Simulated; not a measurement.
**WTe₂: band-structure calculation**

WTe₂ (12 atoms in the cell), computed with DFT PBE+D3(BJ), scalar-relativistic, plane waves, PAW, no spin polarisation.

The structure derives from an entry of the Crystallography Open Database.

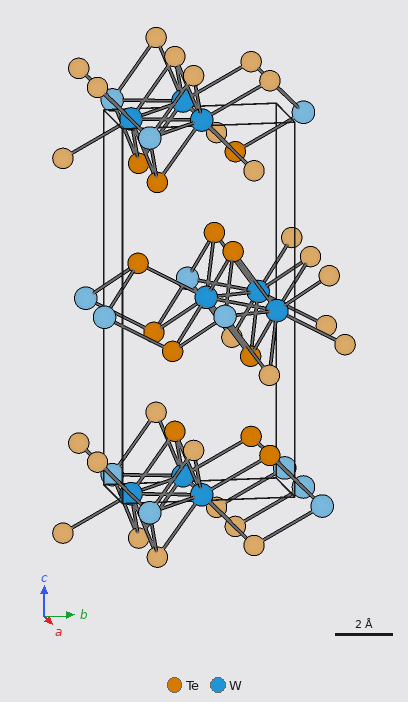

The structure as given in the input (ball-and-stick view of the cell of the calculation, seen slightly off an axis; neighbours outside the cell are drawn fainter). Near neighbours in the crystal (not all of them lie inside the picture): Te has 3 W at 2.71 to 2.81 Å; W has 6 Te at 2.71 to 2.81 Å and 2 W at 2.84 Å.

## Input
```yaml
crystal:
  lattice:
    - [3.4833113651, 0.0, 0.0]
    - [0.0, 6.2642610842, 0.0]
    - [0.0, 0.0, 13.6349339178]
  atoms:
    - { symbol: Te, position: [0.5, 0.7087950958, 0.9012316801] }
    - { symbol: Te, position: [0.0, 0.2912049042, 0.4012316801] }
    - { symbol: Te, position: [0.0, 0.6418341887, 0.661158988] }
    - { symbol: Te, position: [0.5, 0.3581658113, 0.161158988] }
    - { symbol: Te, position: [0.5, 0.1448800579, 0.6133392721] }
    - { symbol: Te, position: [0.0, 0.8551199421, 0.1133392721] }
    - { symbol: Te, position: [0.0, 0.2023530748, 0.8536707992] }
    - { symbol: Te, position: [0.5, 0.7976469252, 0.3536707992] }
    - { symbol: W, position: [0.0, 0.4596320184, 0.0154642204] }
    - { symbol: W, position: [0.5, 0.5403679816, 0.5154642204] }
    - { symbol: W, position: [0.5, 0.1040722118, -0.0006649598] }
    - { symbol: W, position: [0.0, 0.8959277882, 0.4993350402] }
basis:
  ecutwfc: 420
kpoints:
  mp_grid: { grid: [10, 6, 4] }
  band_path:
    path:
      - [[0.0, 0.0, 0.0], [0.5, 0.0, 0.0], [0.5, 0.5, 0.0], [0.0, 0.5, 0.0], [0.0, 0.0, 0.0], [0.0, 0.0, 0.5], [0.5, 0.0, 0.5], [0.5, 0.5, 0.5], [0.0, 0.5, 0.5], [0.0, 0.0, 0.5]]
      - [[0.5, 0.0, 0.0], [0.5, 0.0, 0.5]]
      - [[0.0, 0.5, 0.0], [0.0, 0.5, 0.5]]
      - [[0.5, 0.5, 0.0], [0.5, 0.5, 0.5]]
    npoints: 10
hamiltonian:
  xc: pbe
  dispersion: d3bj
scf:
  occupations: { method: gaussian, width: 0.1 }
  n_extra_bands: 30
output:
  forces: true
  stress: true
  eigenvalues: true
  populations: true
  dos: { projected: true, de: 0.02, nscf_kmesh: { grid: [15, 9, 6] } }
  bader: false
  write_density: true
  write_potential: true
  elf: true
  volumetric_format: npy
```

Launch command:
```bash
dft run input.yaml --threads 8 --pin off --max-ram 22528MiB --backend cpu --events-out ev --progress --plain --runs-dir out
```

## Output
```
scf.n_extra_bands = 30 over 92 filled bands (N_el = 184.0): the run solves 122 bands
Engine: dft, aarch64-unknown-linux-gnu
Pseudopotentials: kind: paw
Pseudopotential: Te, paw, valence charge 16, recommended cutoff 420 eV (normal), Te.paw
Pseudopotential: W, paw, valence charge 14, recommended cutoff 420 eV (normal), W.paw
Functional definition: PBE
  parameter kappa = 0.804
  parameter beta = 0.06672455060314922
  exchange = pbe_x(kappa = kappa, mu = beta*pi^2/3)
  correlation = pbe_c(beta = beta)
Crystal: 12 atoms, lattice volume = 297.519 Å³
Basis set: ecut = 420 eV, 5815 PW (Γ), exchange–correlation on 48×90×192 points (8 copies of the dense FFT grid, shifted against one another)
Bands: 122, of which v1, the nominal top of the filled ones, is band 92 counted from 1 (91 counted from 0)
Symmetry: 4 space group operations
Space group: Pmn21 (ITA 31), of the structure as read, at distance tolerance 6.7e-5 Å
k-points: 72 of 240 (time reversal used)
Non-local potential: Te, projectors of the file, l = 0: 2, l = 1: 2, l = 2: 2, l = 3: 2
Non-local potential: W, projectors of the file, l = 0: 3, l = 1: 2, l = 2: 2, l = 3: 1
PAW form: soft (Blöchl's): semilocal exchange-correlation on the pseudo side does not see the compensation charge
PAW one-centre angular grid: Te, 590 points (default); XC on 64 Gauss nodes
PAW one-centre angular grid: W, 590 points (default); XC on 64 Gauss nodes
Initial density: superposition of atomic densities (neutral atoms: chi_scale 0, normalization atom), corrected by the library's trained network
Initial wavefunctions: pseudopotential atomic-orbital guess
Functional: x = pbe(κ = 0.804, μ = 0.2195149727645171), c = pbe(β = 0.06672455060314922)
SCF iter   1: F=—  HF=-97386.178136 eV  |F-HF|=—  |Δ(HF+E_count)|=         —  Δρ=3.90e-3  dr2=2.68e-2  ethr=1.77e-3  ⟨swp⟩=6.1  Hψ=38556  notcnv=0  defer=519
preconditioner: auto → LDOS  [metal: Δε(μ)=0.021 eV  Ē_g=9.164 eV  σ=0.100 eV  W_gap=0.12  n_scr=88 (ndim 8)  ℏωp=18.3 eV  f_vac=0.016  D(μ)=2.41/eV (n_scr^D=10)  β→1.0]
SCF iter   2: F=—  HF=-97386.199521 eV  |F-HF|=—  |Δ(HF+E_count)|=   2.14e-2  Δρ=1.92e-3  dr2=5.58e-2  ethr=1.45e-5  ⟨swp⟩=2.0  Hψ=15871  notcnv=0  defer=606
SCF iter   3: F=—  HF=-97386.194252 eV  |F-HF|=—  |Δ(HF+E_count)|=   5.27e-3  Δρ=1.15e-3  dr2=1.85e-2  ethr=1.45e-5  ⟨swp⟩=2.0  Hψ=12331  notcnv=0  defer=606
SCF iter   4: F=—  HF=-97386.192174 eV  |F-HF|=—  |Δ(HF+E_count)|=   2.08e-3  Δρ=3.51e-4  dr2=1.64e-3  ethr=1.01e-5  ⟨swp⟩=2.0  Hψ=8713  notcnv=0  defer=606
SCF iter   5: F=—  HF=-97386.191911 eV  |F-HF|=—  |Δ(HF+E_count)|=   2.63e-4  Δρ=8.29e-5  dr2=8.59e-5  ethr=8.93e-7  ⟨swp⟩=2.0  Hψ=9120  notcnv=0  defer=606
SCF iter   6: F=—  HF=-97386.191856 eV  |F-HF|=—  |Δ(HF+E_count)|=   5.55e-5  Δρ=2.37e-5  dr2=5.27e-6  ethr=4.67e-8  ⟨swp⟩=1.9  Hψ=9490  notcnv=0  defer=595
SCF iter   7: F=-97386.191856 eV  HF=-97386.191856 eV  |F-HF|=8.32e-8  |Δ(HF+E_count)|=   3.30e-7  Δρ=6.66e-6  dr2=8.84e-8  ethr=5.43e-11  ⟨swp⟩=16.0  Hψ=74909  notcnv=0
SCF 1 converged in 7 iterations: F = -97386.191856 eV  dr2 = 8.84e-8
  greatest PAW one-centre occupation: 0.999 electrons in one spin orbital (limit 2), on the W atom at site 9 (counted from 0), in its partial waves of l = 0
```

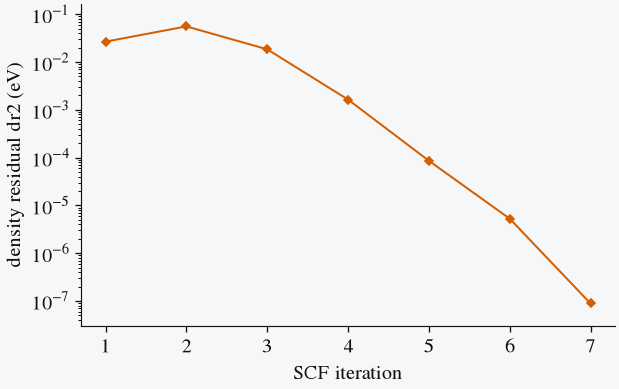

Convergence of the self-consistent field: density residual dr2 against the SCF iteration. The residual comes down, with one marked jump up, by a factor of about 2, at step 2.

```
NSCF: frozen V_eff on 124 k-points
NSCF: frozen V_eff on 160 k-points
SCF converged after 7 iterations
Free energy (F): -97386.191856 eV
Harris-Foulkes:  -97386.191856 eV  (|F-HF|=8.32e-8)
Internal energy: -97386.179623 eV  (E = F + TS)
E sigma→0 (E₀):  -97386.185739 eV
Entropy (-TS):   -0.012233 eV (-1.019 meV/atom)
Fermi energy:    13.388737 eV
--- Per-component energies (eV) ---
  E_band       = -2379.060504
  E_kinetic    = 3256.045331
  E_local      = -13635.489899  (includes V_loc(G=0)·N_el)
  E_nonlocal   = -2474.425328
  E_hartree    = 7907.145358
  E_xc         = -2065.724996
  E_vxc        = -1793.683209  (∫ρ·V_xc dr)
  E_paw        = -71552.856687  (= ΣΔE_a)
  E_vpaw       = -3545.803516  (= ΣTr[D̂ρ^β])
  E_aug_tail   = -0.001682  (compensation charges beyond the density's cutoff)
  E_ewald      = -18814.419332
  E_disp       = -6.452388  (pairwise vdW)
  E_smearing   = -0.012233  (= −TS)
  E_closure    = -0.000000  (closes the sum)
  Σ components = -97386.191856   (vs F -97386.191856, Δ=0.00e0)
--- Forces (eV/Å), atoms counted from 1 ---
  atom   1  Te     0.00000000     0.00026832     0.00052234
  atom   2  Te     0.00000000    -0.00026832     0.00052234
  atom   3  Te     0.00000000     0.00128702    -0.00326625
  atom   4  Te     0.00000000    -0.00128702    -0.00326625
  atom   5  Te     0.00000000     0.00022280    -0.00028186
  atom   6  Te     0.00000000    -0.00022280    -0.00028186
  atom   7  Te     0.00000000     0.00047061     0.00370687
  atom   8  Te     0.00000000    -0.00047061     0.00370687
  atom   9  W      0.00000000    -0.00012791     0.00100068
  atom  10  W      0.00000000     0.00012791     0.00100068
  atom  11  W      0.00000000     0.00144634    -0.00169591
  atom  12  W      0.00000000    -0.00144634    -0.00169591
  max |Σ_I F_I| component: 2.82e-5 eV/Å
--- Stress (GPa, compression-positive) ---
        0.002500       0.000000       0.000000
        0.000000       0.000055       0.000000
        0.000000       0.000000      -0.022410
  P = ⅓ Tr σ = -0.0066 GPa (-0.066 kbar)
--- Band table (eV; the first three rows and the last of 72) ---
  k-point 0: bands = ["-60.7927", "-60.7927", "-60.7543", "-60.7543", "-25.2147", "-25.2147", "-25.1829", "-25.1829", "-25.1218", "-25.1218", "-25.0208", "-25.0208", "-24.9834", "-24.9834", "-24.8011", "-24.8011", "-23.7761", "-23.7755", "-23.7612", "-23.7606", "-23.7587", "-23.7586", "-23.7465", "-23.7462", "-23.7447", "-23.7446", "-23.7268", "-23.7266", "-23.7262", "-23.7240", "-23.7204", "-23.7201", "-23.7072", "-23.7070", "-23.6998", "-23.6976", "-23.6271", "-23.6270", "-23.6128", "-23.6128", "-23.6096", "-23.6092", "-23.5946", "-23.5944", "-23.5723", "-23.5721", "-23.5569", "-23.5568", "-23.5289", "-23.5289", "-23.5268", "-23.5266", "-23.5154", "-23.5154", "-23.5119", "-23.5118", "-0.2785", "0.0896", "0.7697", "1.4052", "1.8185", "2.0287", "2.0837", "2.3281", "6.7434", "6.9020", "7.2286", "7.9052", "8.2545", "8.4255", "8.7855", "8.9030", "9.4262", "10.5312", "10.5452", "10.6723", "10.7009", "10.7371", "10.9551", "11.1347", "11.4775", "11.5071", "11.8128", "12.0904", "12.3183", "12.4677", "12.7242", "12.8592", "12.9967", "13.1775", "13.3263", "13.4126", "14.2214", "14.2263", "14.3729", "14.5507", "14.5990", "15.2477", "15.3765", "15.6660", "15.8041", "15.9821", "16.3708", "16.4110", "16.5512", "16.9192", "16.9290", "17.1594", "17.5030", "17.7357", "17.9464", "18.2610", "18.6824", "19.1182", "19.5834", "19.9436", "20.3135", "20.6293", "20.9175", "21.0759", "21.2391", "21.6544"]
  k-point 1: bands = ["-60.7927", "-60.7927", "-60.7543", "-60.7543", "-25.2147", "-25.2147", "-25.1829", "-25.1829", "-25.1218", "-25.1218", "-25.0208", "-25.0208", "-24.9834", "-24.9834", "-24.8011", "-24.8011", "-23.7761", "-23.7756", "-23.7611", "-23.7607", "-23.7587", "-23.7586", "-23.7465", "-23.7462", "-23.7447", "-23.7446", "-23.7268", "-23.7266", "-23.7259", "-23.7243", "-23.7204", "-23.7202", "-23.7071", "-23.7070", "-23.6995", "-23.6979", "-23.6271", "-23.6270", "-23.6128", "-23.6128", "-23.6095", "-23.6093", "-23.5946", "-23.5945", "-23.5723", "-23.5722", "-23.5569", "-23.5568", "-23.5289", "-23.5289", "-23.5268", "-23.5266", "-23.5154", "-23.5154", "-23.5119", "-23.5118", "-0.2415", "0.0055", "0.8922", "1.3322", "1.8243", "1.9231", "2.1888", "2.3159", "6.8595", "6.9683", "7.1589", "7.8235", "8.0175", "8.3279", "8.8719", "9.0419", "9.6545", "10.5618", "10.6361", "10.6438", "10.6512", "10.7063", "10.7321", "11.2123", "11.4391", "11.5236", "11.8317", "12.0267", "12.3775", "12.5124", "12.6952", "12.7083", "13.1501", "13.1879", "13.2903", "13.4023", "14.2247", "14.2456", "14.4059", "14.5659", "14.6319", "15.2481", "15.2894", "15.6799", "15.6931", "15.7762", "16.4646", "16.6324", "16.6923", "16.8647", "16.9300", "17.0456", "17.5673", "17.7957", "17.9902", "18.1059", "18.7673", "18.9663", "19.6558", "20.0962", "20.2052", "20.2248", "20.8688", "21.4002", "21.4005", "21.7508"]
  k-point 2: bands = ["-60.7927", "-60.7927", "-60.7543", "-60.7543", "-25.2147", "-25.2147", "-25.1829", "-25.1829", "-25.1217", "-25.1217", "-25.0208", "-25.0208", "-24.9834", "-24.9834", "-24.8011", "-24.8011", "-23.7758", "-23.7758", "-23.7609", "-23.7609", "-23.7587", "-23.7587", "-23.7463", "-23.7463", "-23.7447", "-23.7447", "-23.7267", "-23.7267", "-23.7251", "-23.7251", "-23.7203", "-23.7203", "-23.7071", "-23.7071", "-23.6987", "-23.6987", "-23.6270", "-23.6270", "-23.6128", "-23.6128", "-23.6094", "-23.6094", "-23.5945", "-23.5945", "-23.5722", "-23.5722", "-23.5569", "-23.5569", "-23.5289", "-23.5289", "-23.5267", "-23.5267", "-23.5154", "-23.5154", "-23.5118", "-23.5118", "-0.1371", "-0.1371", "1.1311", "1.1311", "1.8503", "1.8503", "2.2736", "2.2736", "7.0195", "7.0195", "7.3068", "7.3068", "8.1562", "8.1562", "9.0010", "9.0010", "10.1672", "10.1672", "10.6044", "10.6044", "10.7193", "10.7193", "10.9219", "10.9219", "11.5168", "11.5168", "11.9082", "11.9082", "12.5227", "12.5227", "12.6117", "12.6117", "13.2264", "13.2264", "13.3210", "13.3210", "14.2385", "14.2385", "14.4859", "14.4859", "14.9082", "14.9082", "15.4387", "15.4387", "15.7210", "15.7210", "16.6934", "16.6934", "16.8139", "16.8139", "16.8935", "16.8935", "17.7556", "17.7556", "17.9947", "17.9947", "18.8607", "18.8607", "19.8180", "19.8180", "20.1132", "20.1132", "21.2459", "21.2459", "21.7407", "21.7407"]
  k-point 71: bands = ["-60.7730", "-60.7730", "-60.7698", "-60.7698", "-25.2790", "-25.2790", "-25.2728", "-25.2728", "-25.0979", "-25.0979", "-25.0900", "-25.0900", "-24.8729", "-24.8729", "-24.8727", "-24.8727", "-23.7631", "-23.7631", "-23.7575", "-23.7575", "-23.7497", "-23.7497", "-23.7479", "-23.7479", "-23.7387", "-23.7387", "-23.7309", "-23.7309", "-23.7168", "-23.7168", "-23.7107", "-23.7107", "-23.7024", "-23.7024", "-23.7009", "-23.7009", "-23.6078", "-23.6078", "-23.6047", "-23.6047", "-23.5936", "-23.5936", "-23.5905", "-23.5905", "-23.5757", "-23.5757", "-23.5645", "-23.5645", "-23.5273", "-23.5273", "-23.5230", "-23.5230", "-23.5156", "-23.5156", "-23.5125", "-23.5125", "2.0250", "2.0250", "2.1281", "2.1281", "2.4890", "2.4890", "2.5119", "2.5119", "6.8747", "6.8747", "6.9207", "6.9207", "8.1185", "8.1185", "8.1879", "8.1879", "9.4010", "9.4010", "9.6184", "9.6184", "10.5127", "10.5127", "10.5310", "10.5310", "10.8681", "10.8681", "10.9189", "10.9189", "11.3418", "11.3418", "11.4762", "11.4762", "12.1465", "12.1465", "12.2169", "12.2169", "14.5918", "14.5918", "14.7212", "14.7212", "15.1517", "15.1517", "15.2104", "15.2104", "15.5921", "15.5921", "15.7819", "15.7819", "16.8511", "16.8511", "16.9584", "16.9584", "17.4234", "17.4234", "17.5399", "17.5399", "18.3569", "18.3569", "18.4448", "18.4448", "19.3085", "19.3085", "19.8238", "19.8238", "20.3690", "20.3690"]
--- Löwdin populations: 12 sites ---
  site symbol       q [e]
     0     Te     16.0042
     1     Te     16.0042
     2     Te     15.9064
     3     Te     15.9064
     4     Te     16.0015
     5     Te     16.0015
     6     Te     15.9134
     7     Te     15.9134
     8      W     13.8613
     9      W     13.8613
    10      W     13.8614
    11      W     13.8614
  spilling = 0.004911 (of n_electrons = 184.000000)
```

## File populations.tsv
```
# site	symbol	l	j	q
# orbitals = lowdin
# n_electrons = 184.000000
# spilling = 0.004911
0	Te	0_5S	-	1.840409
0	Te	1_5P	-	4.165731
0	Te	2_4D	-	9.998082
1	Te	0_5S	-	1.840409
1	Te	1_5P	-	4.165731
1	Te	2_4D	-	9.998082
2	Te	0_5S	-	1.845889
2	Te	1_5P	-	4.063092
2	Te	2_4D	-	9.997391
3	Te	0_5S	-	1.845889
3	Te	1_5P	-	4.063092
3	Te	2_4D	-	9.997391
4	Te	0_5S	-	1.840007
4	Te	1_5P	-	4.163415
4	Te	2_4D	-	9.998074
5	Te	0_5S	-	1.840007
5	Te	1_5P	-	4.163415
5	Te	2_4D	-	9.998074
6	Te	0_5S	-	1.842793
6	Te	1_5P	-	4.073187
6	Te	2_4D	-	9.997372
7	Te	0_5S	-	1.842793
7	Te	1_5P	-	4.073187
7	Te	2_4D	-	9.997372
8	W	0_5S	-	1.977766
8	W	0_6S	-	0.688394
8	W	1_5P	-	5.995643
8	W	2_5D	-	5.199511
9	W	0_5S	-	1.977766
9	W	0_6S	-	0.688394
9	W	1_5P	-	5.995643
9	W	2_5D	-	5.199511
10	W	0_5S	-	1.977531
10	W	0_6S	-	0.687623
10	W	1_5P	-	5.995582
10	W	2_5D	-	5.200677
11	W	0_5S	-	1.977531
11	W	0_6S	-	0.687623
11	W	1_5P	-	5.995582
11	W	2_5D	-	5.200677
```

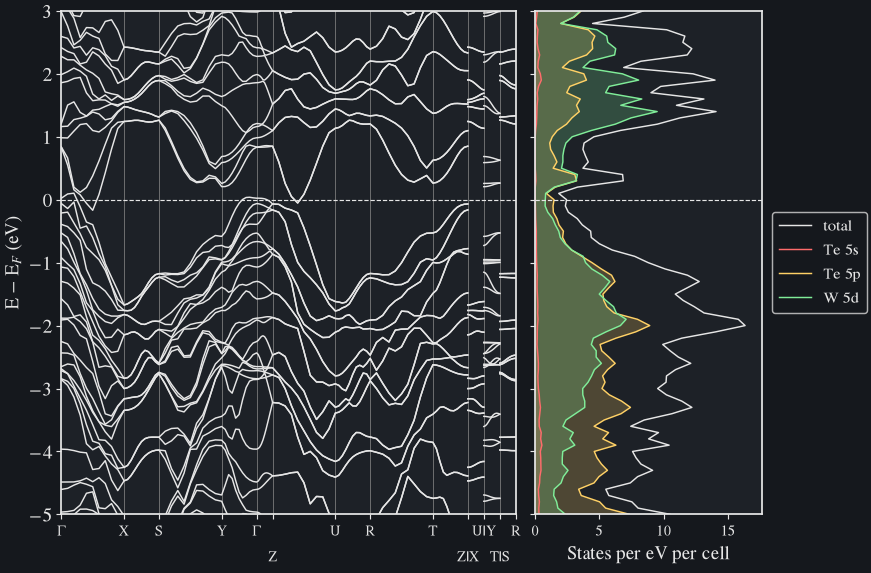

Band structure along Γ–X–S–Y–Γ–Z–U–R–T–Z|X–U|Y–T|S–R and density of states (projected on Löwdin-orthogonalised atomic shells), with energies from the Fermi level. Bands cross the Fermi level: a metal at this level of theory.

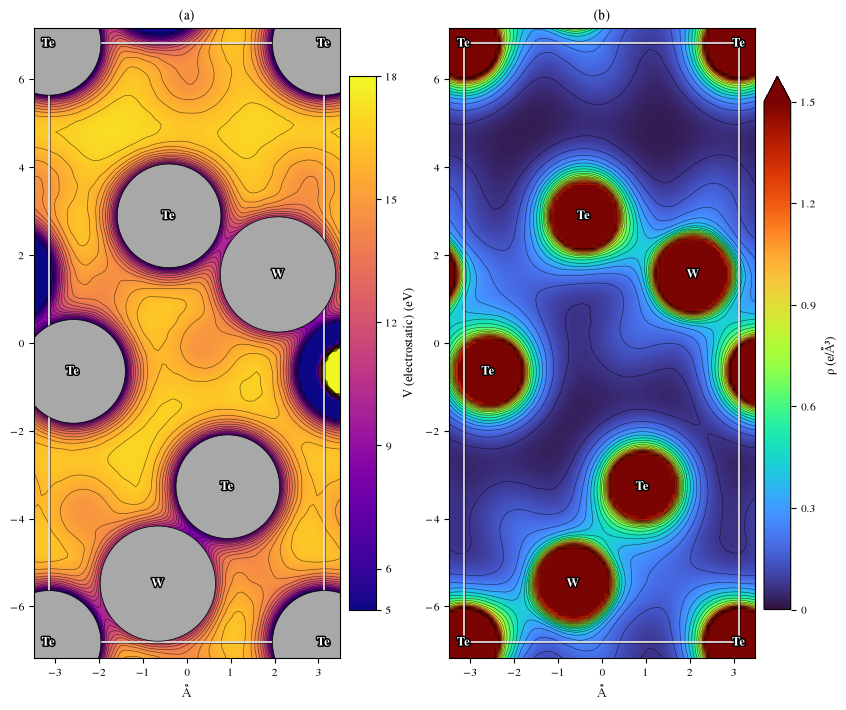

(a) electrostatic potential (local pseudopotential plus Hartree) felt by an electron; (b) valence charge density (pseudo) on the (100) plane of the conventional cell. Grey discs, where drawn, cover atomic cores. The plane passes through Te and W nuclei. Te–W (2.72 Å): ρ at the midpoint is about 0.45 e/Å³. Te–W (2.81 Å): the density is about 0.43 e/Å³ at the midpoint. Away from the nuclei the density in this plane falls to 0.02 e/Å³ at its lowest. Outside the cores the potential energy rises away from the atoms and is highest about 2.3 Å from the nearest atoms; outside the discs it spans about 11 eV, and its zero is arbitrary. The fields are those of the smooth PAW valence density.

## Results in brief

- outcome: converged
- space group (tolerance 0.01 Å): Pmn2₁ (31)
- electrons treated: 184
- free energy: −97386.1919 eV
- Fermi energy: 13.389 eV
- gap on the k-point mesh: none (metallic)
- pressure: −0.01 GPa
- largest force (length of the vector): 0.004 eV/Å
- hardware: 8 threads of Arm Neoverse V2, 24 GiB of memory available, shared host
- wall time: 3.4 min (CPU time 27 min)
- peak memory: 4.7 GiB

## Remarks

Spin–orbit coupling is left out, which matters for W.
